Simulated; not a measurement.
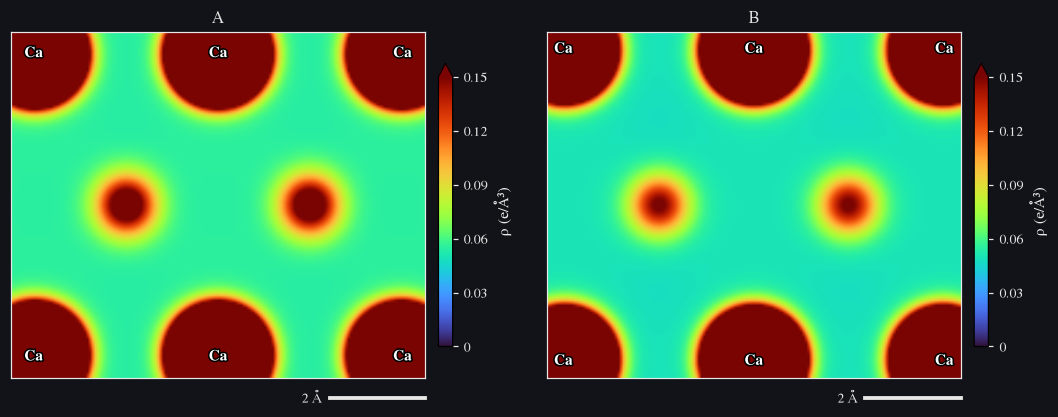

Ca. The valence pseudo-density of two cells that differ in size, on the (100) plane of each (indices in the axes of the calculation cell), at one length scale and on one colour scale: B has 44.7 Å³ an atom and A 40.8.

Space group P6₃/mmc.

All numbers below come from DFT PBEsol, scalar-relativistic, plane waves, PAW.

In a PAW calculation such maps are meaningful between the atoms, not at the nuclei.

Question: What does the compression do to the bonding and the properties?

Answer: From the larger cell to the smaller, the shortest Ca–Ca contact goes from 3.98 to 3.85 Å, and the density at its midpoint from 0.05 to 0.05 e/Å³; the pressure goes from −1.4 to 0.0 GPa.

Of two timed runs behind this (inputs of 2 atoms), the shorter needed 6.1 s of wall time and the longer 8.1 s, on 1 to 2 threads of Arm Neoverse V1 or Arm Neoverse V2. The hosts were shared, so the times are rough. The program was a development build.
